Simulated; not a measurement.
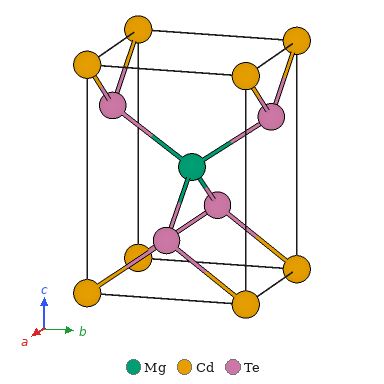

System: MgCdTe₂, space group P-4m2 (No. 115). The picture shows the cell.

Structure:
```
CELL_PARAMETERS angstrom
4.61362 0.00000 0.00000
0.00000 4.61362 0.00000
0.00000 0.00000 6.49047
ATOMIC_POSITIONS crystal
Mg 0.50000 0.50000 0.50000
Cd 0.00000 0.00000 0.00000
Te 0.00000 0.50000 0.25545
Te 0.50000 0.00000 0.74455
```

How it was computed, with an electronic-structure code: biaxial strain in the xy plane and strain along z of a crystal, fractional coordinates fixed, by plane-wave density functional theory with PAW datasets, free energies less that of the undisturbed cell. Level: LDA, no spin polarisation.

| setting | value |
| --- | --- |
| wave cutoff | 420 eV |
| k mesh | 6×6×4 |
| occupations | Gaussian |
| smearing width | 0.05 eV |
| k shift | (0, 0, 0) (mesh steps) |
| start | as given |

Describe the result: the map of the energy change over strain zz and strain xx = yy. The grid: strain zz −0.05, 0, 0.05 ; strain xx = yy −0.05, 0, 0.05.

At the origin a neighbouring grid point lies 12 meV/atom lower, so the given structure isn't at the minimum of this landscape. The energy change is least, −12 meV/atom, at strain zz of −0.05 and strain xx = yy of 0, and largest, 139 meV/atom, at strain zz of 0.05 and strain xx = yy of 0.05. Near the origin the softest direction lies along strain zz, turned by about 24° so that strain xx = yy takes the opposite sign; the curvature across the valley is 9.5 times that along it.

Energy change (meV/atom); rows strain xx = yy, columns strain zz:
```json
{"": "-0.05", "-0.05": "28", "0": "-2", "0.05": "0"}
{"": "0", "-0.05": "-12", "0": "0", "0.05": "35"}
{"": "0.05", "-0.05": "42", "0": "82", "0.05": "139"}
```

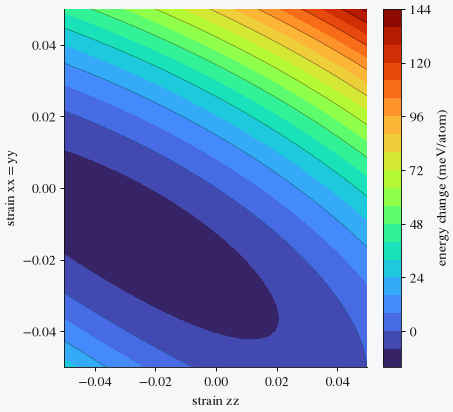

Caveats: reference crystal is not relaxed.

Time and hardware: 9 of the runs behind this (LDA single point; inputs of 4 atoms) took 13 to 18 s of wall time each (median 15 s), on one thread (processor not recorded). The program was a development build.
